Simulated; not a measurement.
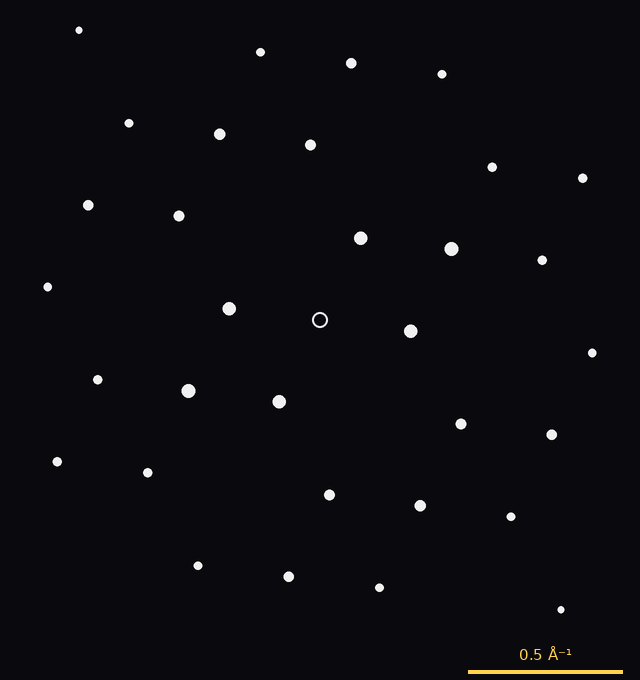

Computed electron diffraction pattern, 200 kV, single scattering only, B = 0.3 Å².

Candidate phases (model or computed cells):
A. Pt, space group Fm-3m (No. 225), a = 3.988 Å
B. Pt, space group Pm-3m (No. 221), a = 2.603 Å
C. Pt, space group Fd-3m (No. 227), a = 5.83 Å
D. Pt, space group P6_3/mmc (No. 194), a = 2.733 Å, c = 4.763 Å (hexagonal axes)

Identify the phase and the zone axis.

Answer. Candidate C (Pt), along [110] or an equivalent direction. The spots form a centred rectangular net with both shortest vectors at d = 3.37 Å, 70.5° apart. They index as -1 1 -1 and -1 1 1; no zone of the other candidates with indices up to 3 has this net. Some points of the net are extinct or too weak to see.

Cost: 4 timed runs behind this needed 3 s to 2.5 min of wall time each, on 2 to 4 threads of Arm Neoverse V1 (where recorded). Some hosts were shared, and the program was a development build.
